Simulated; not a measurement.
## Run report: C, geometry relaxation (part 1 of 2)

C (P-3m1, 4 atoms in the cell), computed with DFT PBE+D3(BJ), scalar-relativistic, plane waves, PAW, no spin polarisation.

The structure derives from a Materials Project entry.

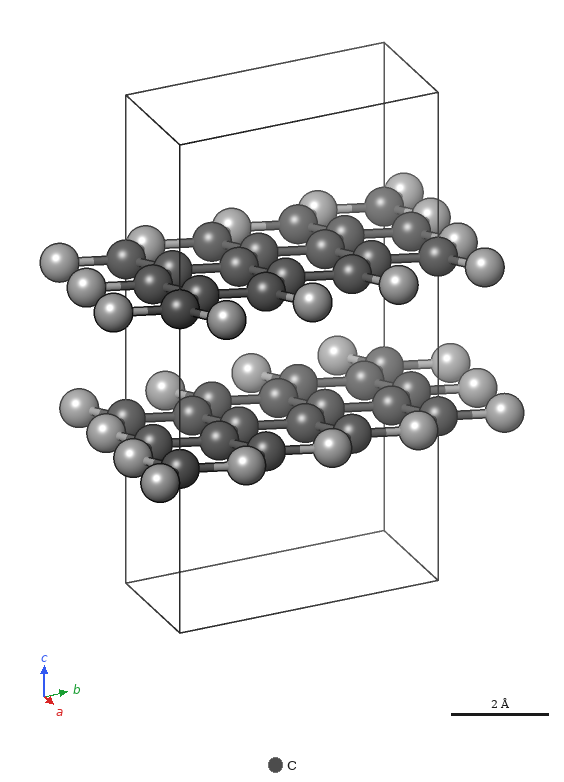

The starting structure (ball-and-stick view of the 2 × 3 repeat of the cell, with the vacuum cut short, seen slightly off an axis; neighbours outside the cell are drawn fainter). Near neighbours in the crystal (not all of them lie inside the picture): C has 3 C at 1.42 Å.

## Key numbers

- outcome: converged
- space group (tolerance 0.01 Å): P-3m1 (164)
- electrons treated: 16
- free energy: −1004.2220 eV
- Fermi energy: −1.139 eV
- gap on the k-point mesh: none (metallic)
- pressure: 0.01 GPa
- final volume: 126.98 Å³
- largest force (length of the vector) at the end: 0.001 eV/Å
- final cell: a = 2.465 Å, b = 2.465 Å, c = 24.128 Å, α = 90.00°, β = 90.00°, γ = 120.00°
- hardware: 1 thread of Arm Neoverse V2, 24 GiB of memory available, shared host
- wall time: 42 s
- peak memory: 0.45 GiB

## Notes

The program warns: the exchange-correlation potential is rough where the density is thin.

## The input
```yaml
crystal:
  lattice:
    - [2.456227506, 0.0, 0.0]
    - [-1.228113753, 2.1271554177, 0.0]
    - [0.0, 0.0, 24.1339601687]
  atoms:
    - { symbol: C, position: [0.0, 0.0, 0.57046877] }
    - { symbol: C, position: [0.0, 0.0, 0.42953123] }
    - { symbol: C, position: [0.33333333, 0.66666667, 0.42952456] }
    - { symbol: C, position: [0.66666667, 0.33333333, 0.57047544] }
basis:
  ecutwfc: 420
kpoints:
  mp_grid: { grid: [21, 21, 2] }
hamiltonian:
  xc: pbe
  dispersion: d3bj
scf:
  occupations: { method: gaussian, width: 0.1 }
output:
  forces: true
  stress: true
  eigenvalues: true
  write_density: true
  write_potential: true
  elf: true
  volumetric_format: npy
relax:
  adjacent_minimum: "off"
  f_tol: 0.005
  max_steps: 80
  cell: { stress_tol: 0.05 }
```

Launched with:
```bash
dft run input.yaml --threads 1 --pin off --max-ram 2560MiB --backend cpu --events-out ev --progress --plain --runs-dir out
```

## Output
```
Engine: dft, aarch64-unknown-linux-gnu
Pseudopotentials: kind: paw
Pseudopotential: C, paw, valence charge 4, recommended cutoff 420 eV (normal), C.paw
Functional definition: PBE
  parameter kappa = 0.804
  parameter beta = 0.06672455060314922
  exchange = pbe_x(kappa = kappa, mu = beta*pi^2/3)
  correlation = pbe_c(beta = beta)
Crystal: 4 atoms, lattice volume = 126.095 Å³
Basis set: ecut = 420 eV, 2379 PW (Γ), exchange–correlation on 36×36×324 points (8 copies of the dense FFT grid, shifted against one another)
Bands: 12, of which v1, the nominal top of the filled ones, is band 8 counted from 1 (7 counted from 0)
Symmetry: 12 space group operations
Space group: P-3m1 (ITA 164), of the structure as read, at distance tolerance 5.0e-5 Å
k-points: 96 of 882
Non-local potential: C, projectors of the file, l = 0: 2, l = 1: 2, l = 2: 1
PAW form: soft (Blöchl's): semilocal exchange-correlation on the pseudo side does not see the compensation charge
PAW one-centre angular grid: C, 110 points (default); XC on 64 Gauss nodes
Initial density: superposition of atomic densities (neutral atoms: chi_scale 0, normalization atom), corrected by the library's trained network
Initial wavefunctions: pseudopotential atomic-orbital guess
Functional: x = pbe(κ = 0.804, μ = 0.2195149727645171), c = pbe(β = 0.06672455060314922)
SCF iter   1: F=—  HF=-1004.217486 eV  |F-HF|=—  |Δ(HF+E_count)|=         —  Δρ=1.74e-3  dr2=4.95e-3  ethr=1.77e-3  ⟨swp⟩=6.5  Hψ=7747  notcnv=0
preconditioner: auto → LDOS  [metal: Δε(μ)=0.000 eV  Ē_g=14.961 eV  σ=0.100 eV  W_gap=0.00  n_scr=14 (ndim 8)  ℏωp=13.2 eV  f_vac=0.700  D(μ)=0.10/eV (n_scr^D=2)  β→1.0]
SCF iter   2: F=—  HF=-1004.219346 eV  |F-HF|=—  |Δ(HF+E_count)|=   1.86e-3  Δρ=8.99e-4  dr2=4.08e-3  ethr=3.10e-5  ⟨swp⟩=2.7  Hψ=3089  notcnv=0
SCF iter   3: F=—  HF=-1004.218233 eV  |F-HF|=—  |Δ(HF+E_count)|=   1.11e-3  Δρ=3.43e-4  dr2=5.67e-4  ethr=2.55e-5  ⟨swp⟩=2.5  Hψ=2151  notcnv=0
SCF iter   4: F=—  HF=-1004.218130 eV  |F-HF|=—  |Δ(HF+E_count)|=   1.03e-4  Δρ=8.88e-5  dr2=1.64e-5  ethr=3.54e-6  ⟨swp⟩=2.1  Hψ=1707  notcnv=0
SCF iter   5: F=—  HF=-1004.218104 eV  |F-HF|=—  |Δ(HF+E_count)|=   2.65e-5  Δρ=9.02e-6  dr2=1.24e-7  ethr=1.02e-7  ⟨swp⟩=2.2  Hψ=1944  notcnv=0
iter 6 did not close the SCF: its close was put off until two iterations running show no level that it waits for move by more than its bar (scf_convergence_deferred on its scf_iter line)
SCF iter   6: F=-1004.218104 eV  HF=-1004.218104 eV  |F-HF|=7.86e-9  |Δ(HF+E_count)|=   2.58e-7  Δρ=4.93e-6  dr2=2.56e-8  ethr=6.25e-10  ⟨swp⟩=15.5  Hψ=10605  notcnv=0
iter 7 did not close the SCF: its close was put off until two iterations running show no level that it waits for move by more than its bar (scf_convergence_deferred on its scf_iter line)
SCF iter   7: F=-1004.218104 eV  HF=-1004.218104 eV  |F-HF|=8.05e-9  |Δ(HF+E_count)|=   4.69e-9  Δρ=1.23e-6  dr2=6.60e-10  ethr=1.60e-10  ⟨swp⟩=7.1  Hψ=8037  notcnv=0
SCF iter   8: F=-1004.218104 eV  HF=-1004.218104 eV  |F-HF|=4.93e-11  |Δ(HF+E_count)|=   8.13e-9  Δρ=2.09e-7  dr2=4.97e-11  ethr=4.13e-12  ⟨swp⟩=6.8  Hψ=7597  notcnv=0
SCF 1 converged in 8 iterations: F = -1004.218104 eV  dr2 = 4.97e-11
  greatest PAW one-centre occupation: 0.675 electrons in one spin orbital (limit 2), on the C atom at site 1 (counted from 0), in its partial waves of l = 0
relax step   1: F+E_penalty+E_count = -1004.21810385 eV  Δ(F+E_penalty+E_count) = +0.000e0 eV  max|allowed force component| = 4.425e-3 eV/Å  Δτ_max = 0.0000 Å  P = +0.902 GPa  Ω = 126.095 Å³  (8 SCF iters, dr2 threshold 1.00e-7 eV, accepted)
Crystal: 4 atoms, lattice volume = 126.727 Å³
Basis set: ecut = 420 eV, 2403 PW (Γ), exchange–correlation on 36×36×324 points (8 copies of the dense FFT grid, shifted against one another)
Initial density: handed on by an earlier stage of this run
Initial wavefunctions: those handed on with the density
iter 1 solved again at ethr=6.68e-6 eV; its pass at ethr=3.10e-3 eV (dr2=1.07e-3 eV) is discarded
SCF iter   1: F=—  HF=-1004.221564 eV  |F-HF|=—  |Δ(HF+E_count)|=         —  Δρ=8.82e-4  dr2=1.07e-3  ethr=6.68e-6  ⟨swp⟩=2.4  Hψ=8281  notcnv=0
preconditioner: auto → LDOS  [metal: Δε(μ)=0.000 eV  Ē_g=14.830 eV  σ=0.100 eV  W_gap=0.00  n_scr=14 (ndim 8)  ℏωp=13.2 eV  f_vac=0.700  D(μ)=0.10/eV (n_scr^D=2)  β→1.0]
SCF iter   2: F=—  HF=-1004.221217 eV  |F-HF|=—  |Δ(HF+E_count)|=   3.47e-4  Δρ=3.96e-4  dr2=2.52e-4  ethr=6.66e-6  ⟨swp⟩=2.0  Hψ=2019  notcnv=0
SCF iter   3: F=—  HF=-1004.221067 eV  |F-HF|=—  |Δ(HF+E_count)|=   1.51e-4  Δρ=8.48e-5  dr2=1.93e-5  ethr=1.57e-6  ⟨swp⟩=2.0  Hψ=1918  notcnv=0
iter 4 did not close the SCF: its close was put off until two iterations running show no level that it waits for move by more than its bar (scf_convergence_deferred on its scf_iter line)
SCF iter   4: F=-1004.221062 eV  HF=-1004.221061 eV  |F-HF|=4.70e-7  |Δ(HF+E_count)|=   5.40e-6  Δρ=1.65e-5  dr2=1.48e-7  ethr=2.50e-9  ⟨swp⟩=12.0  Hψ=10970  notcnv=0
iter 5 did not close the SCF: its close was put off until two iterations running show no level that it waits for move by more than its bar (scf_convergence_deferred on its scf_iter line)
SCF iter   5: F=-1004.221062 eV  HF=-1004.221062 eV  |F-HF|=1.88e-9  |Δ(HF+E_count)|=   4.93e-7  Δρ=3.89e-6  dr2=1.96e-8  ethr=9.26e-10  ⟨swp⟩=8.4  Hψ=8889  notcnv=0
SCF iter   6: F=-1004.221062 eV  HF=-1004.221062 eV  |F-HF|=1.21e-9  |Δ(HF+E_count)|=   6.81e-9  Δρ=8.81e-7  dr2=4.79e-10  ethr=1.23e-10  ⟨swp⟩=6.6  Hψ=7649  notcnv=0
SCF 2 converged in 6 iterations: F = -1004.221062 eV  dr2 = 4.79e-10
  greatest PAW one-centre occupation: 0.673 electrons in one spin orbital (limit 2), on the C atom at site 1 (counted from 0), in its partial waves of l = 0
relax step   2: F+E_penalty+E_count = -1004.22106165 eV  Δ(F+E_penalty+E_count) = -2.958e-3 eV  max|allowed force component| = 1.020e-3 eV/Å  Δτ_max = 0.0005 Å  P = +0.273 GPa  Ω = 126.727 Å³  energy of the carried Pulay correction = -5.609e-4 eV  (6 SCF iters, dr2 threshold 4.00e-7 eV, accepted)
Crystal: 4 atoms, lattice volume = 126.983 Å³
iter 1 solved again at ethr=3.48e-6 eV; its pass at ethr=3.10e-3 eV (dr2=5.57e-4 eV) is discarded
SCF iter   1: F=—  HF=-1004.221452 eV  |F-HF|=—  |Δ(HF+E_count)|=         —  Δρ=7.10e-4  dr2=5.80e-4  ethr=3.48e-6  ⟨swp⟩=2.5  Hψ=8349  notcnv=0
preconditioner: auto → LDOS  [metal: Δε(μ)=0.000 eV  Ē_g=14.828 eV  σ=0.100 eV  W_gap=0.00  n_scr=14 (ndim 8)  ℏωp=13.2 eV  f_vac=0.700  D(μ)=0.10/eV (n_scr^D=2)  β→1.0]
SCF iter   2: F=—  HF=-1004.221522 eV  |F-HF|=—  |Δ(HF+E_count)|=   7.00e-5  Δρ=4.32e-4  dr2=9.06e-4  ethr=3.48e-6  ⟨swp⟩=2.0  Hψ=1971  notcnv=0
SCF iter   3: F=—  HF=-1004.221269 eV  |F-HF|=—  |Δ(HF+E_count)|=   2.53e-4  Δρ=8.16e-5  dr2=2.24e-5  ethr=3.48e-6  ⟨swp⟩=2.2  Hψ=1776  notcnv=0
SCF iter   4: F=—  HF=-1004.221207 eV  |F-HF|=—  |Δ(HF+E_count)|=   6.18e-5  Δρ=1.67e-5  dr2=1.68e-7  ethr=2.50e-9  ⟨swp⟩=11.4  Hψ=10816  notcnv=0
iter 5 did not close the SCF: its close was put off until two iterations running show no level that it waits for move by more than its bar (scf_convergence_deferred on its scf_iter line)
SCF iter   5: F=-1004.221207 eV  HF=-1004.221207 eV  |F-HF|=2.01e-8  |Δ(HF+E_count)|=   1.97e-7  Δρ=3.95e-6  dr2=1.27e-8  ethr=1.05e-9  ⟨swp⟩=8.5  Hψ=8921  notcnv=0
SCF iter   6: F=-1004.221207 eV  HF=-1004.221207 eV  |F-HF|=1.41e-9  |Δ(HF+E_count)|=   2.23e-8  Δρ=2.00e-6  dr2=4.07e-9  ethr=7.94e-11  ⟨swp⟩=7.1  Hψ=8040  notcnv=0
SCF 3 converged in 6 iterations: F = -1004.221207 eV  dr2 = 4.07e-9
relax step   3: F+E_penalty+E_count = -1004.22120707 eV  Δ(F+E_penalty+E_count) = -1.454e-4 eV  max|allowed force component| = 1.292e-3 eV/Å  Δτ_max = 0.0031 Å  P = +0.000 GPa  Ω = 126.983 Å³  energy of the carried Pulay correction = -7.829e-4 eV  (6 SCF iters, dr2 threshold 4.00e-7 eV, accepted)
Initial wavefunctions: pseudopotential atomic-orbital guess (no wavefunctions were taken with the density)
iter 1 solved again at ethr=4.16e-7 eV; its pass at ethr=3.10e-3 eV (dr2=6.66e-5 eV) is discarded
SCF iter   1: F=—  HF=-1004.222093 eV  |F-HF|=—  |Δ(HF+E_count)|=         —  Δρ=2.36e-5  dr2=1.00e-7  ethr=4.16e-7  ⟨swp⟩=3.4  Hψ=11606  notcnv=0
preconditioner: auto → LDOS  [metal: Δε(μ)=0.000 eV  Ē_g=14.833 eV  σ=0.100 eV  W_gap=0.00  n_scr=14 (ndim 8)  ℏωp=13.2 eV  f_vac=0.700  D(μ)=0.10/eV (n_scr^D=2)  β→1.0]
SCF iter   2: F=—  HF=-1004.222043 eV  |F-HF|=—  |Δ(HF+E_count)|=   4.96e-5  Δρ=3.76e-6  dr2=1.52e-8  ethr=6.28e-10  ⟨swp⟩=3.3  Hψ=2332  notcnv=0
SCF iter   3: F=—  HF=-1004.222043 eV  |F-HF|=—  |Δ(HF+E_count)|=   1.67e-8  Δρ=2.83e-6  dr2=9.33e-9  ethr=9.53e-11  ⟨swp⟩=2.0  Hψ=1922  notcnv=0
SCF iter   4: F=—  HF=-1004.222043 eV  |F-HF|=—  |Δ(HF+E_count)|=   1.80e-8  Δρ=4.24e-7  dr2=2.39e-10  ethr=5.83e-11  ⟨swp⟩=2.6  Hψ=2015  notcnv=0
SCF iter   5: F=-1004.222043 eV  HF=-1004.222043 eV  |F-HF|=2.91e-11  |Δ(HF+E_count)|=  8.66e-11  Δρ=1.20e-7  dr2=1.69e-11  ethr=1.00e-12  ⟨swp⟩=10.5  Hψ=7388  notcnv=0
SCF 4 converged in 5 iterations: F = -1004.222043 eV  dr2 = 1.69e-11
relax step   4: F+E_penalty+E_count = -1004.22204312 eV  Δ(F+E_penalty+E_count) = -8.360e-4 eV  max|allowed force component| = 1.269e-3 eV/Å  Δτ_max = 0.0000 Å  P = +0.011 GPa  Ω = 126.983 Å³  stress off target by 1.89e-2 GPa  SCF on the basis re-selected at this cell (its energy is not comparable with the rows above)  (5 SCF iters)
```

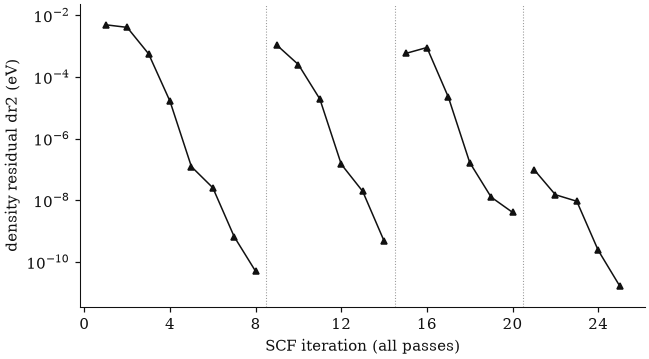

Convergence of the self-consistent field: density residual dr2 against the SCF iteration. The dotted lines part the SCF passes of the relaxation: geometry steps, rejected trials and re-solves on a re-selected basis. The passes take 8, 6, 6 and 5 iterations.

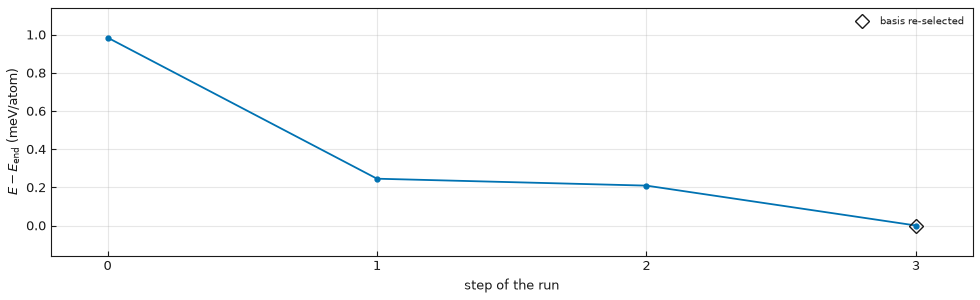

Progress of the relaxation, step by step (the first geometry is step 0 here and step 1 in the log). The atoms keep their places relative to the cell (all moves are under 0.005 Å). Among the contacts that change: C1–C4 1.418 → 1.423 Å. The space group stays P-3m1 (No. 164). After 2 geometry steps the energy has fallen by 0.8 meV per atom. Largest force component: 0.0044 eV/Å at the start, 0.0013 eV/Å at the end. A last SCF at the same geometry on a re-selected plane-wave basis shifts the energy by −0.2 meV per atom. (Atoms are counted from 1 in the order of the input.)
